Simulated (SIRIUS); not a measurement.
```
CELL_PARAMETERS angstrom
4.14800 0.00000 0.00000
0.00000 11.48000 0.00000
0.00000 0.00000 4.17700
ATOMIC_POSITIONS crystal
Sn 0.00000 0.88000 0.75000
Sn 0.50000 0.38000 0.75000
Sn 0.00000 0.12000 0.25000
Sn 0.50000 0.62000 0.25000
S 0.00000 0.65100 0.75000
S 0.50000 0.15100 0.75000
S 0.00000 0.34900 0.25000
S 0.50000 0.84900 0.25000
```

Space group Cmcm; not relaxed (largest force 0.3 eV/Å).

The calculation used Kohn-Sham DFT of a periodic cell, PBE, all-electron FP-LAPW in SIRIUS.

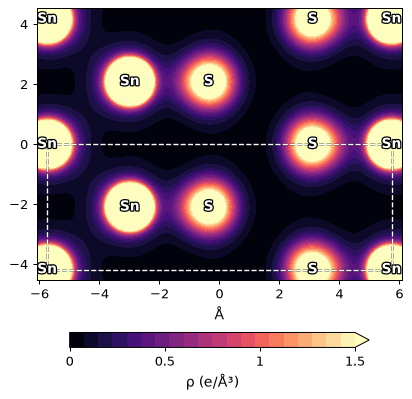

SnS. Electron density on the (100) plane of the conventional cell.

Q: Read the bonding off the picture.

A:
- The plane passes through Sn and S nuclei.
- Sn–S (2.63 Å): ρ is about 0.4 e/Å³ halfway.
- Between the atoms the lowest density in this plane is 0.03 e/Å³.

Cost: the PBE band structure behind this (4 atoms in its input) took 7 min (wall time) on one thread of Arm Neoverse V1. The host was shared with other jobs, which can slow a run.
